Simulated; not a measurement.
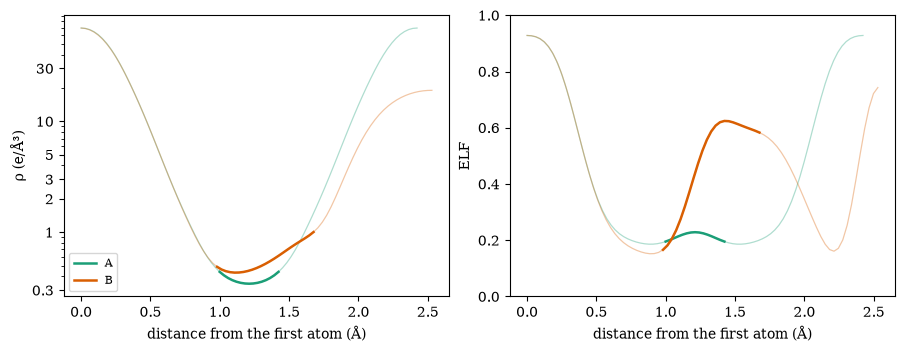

The picture shows: CuI. Valence charge density (pseudo) and electron localisation function along straight lines between neighbouring atoms. Thin, pale parts lie inside the atomic spheres.

Space group Cmcm; a cell that goes back to a database of computed crystals (as listed there, or changed since), not necessarily the ambient phase; computed without spin polarisation.

Computed with DFT, LDA, PAW with the program's default frozen-core files, scalar-relativistic; relaxation of atoms.

In a PAW calculation such maps are meaningful between the atoms, not at the nuclei.

Input

```
crystal:
  lattice:
    - [3.32378815797, -3.4548458178, 0.0]
    - [3.32378815797, 3.4548458178, 0.0]
    - [0.0, 0.0, 4.23174962304]
  atoms:
    - { symbol: Cu, position: [0.4149165983, 0.5850834017, 0.75] }
    - { symbol: Cu, position: [0.5850834017, 0.4149165983, 0.25] }
    - { symbol: I, position: [0.783836499024, 0.216163500976, 0.75] }
    - { symbol: I, position: [0.216163500976, 0.783836499024, 0.25] }
kpoints:
  mp_grid: { grid: [4, 4, 4] }
scf:
  occupations: { method: fixed }
hamiltonian:
  xc: lda
  pseudopotentials: { kind: paw }
relax:
  f_tol: 0.002
  max_steps: 80
output:
  forces: true
  stress: true
  write_density: true
  write_potential: true
  elf: true
  volumetric_format: npy
```

Launched as:

```sh
dft run input.yaml --threads 1 --pin off --max-ram 3072MiB --backend cpu --events-out ev --progress --plain --runs-dir out
```

Below, planes, directions and counts refer to the conventional cell (a = 6.65 Å, b = 6.91 Å, c = 4.23 Å, α = 90.00°, β = 90.00°, γ = 90.00°).

The fields are those of the relaxed geometry.

Which curve belongs to which contact (Cu–Cu and Cu–I)? The first atom named is at distance zero.

Curve A: Cu–Cu (2.42 Å): ρ at the midpoint is about 0.34 e/Å³; the ELF is about 0.25 at the midpoint (no localised pair shows between them). Curve B: Cu–I (2.53 Å): the density is about 0.47 e/Å³ at the midpoint; the ELF is about 0.50 at the midpoint.

Time and hardware: the LDA relaxation behind this (4 atoms in its input) needed 11 s on one thread of Intel Xeon Platinum 8488C (Sapphire Rapids), with a peak memory of 0.43 GiB. The host was shared, and the program was a development build.
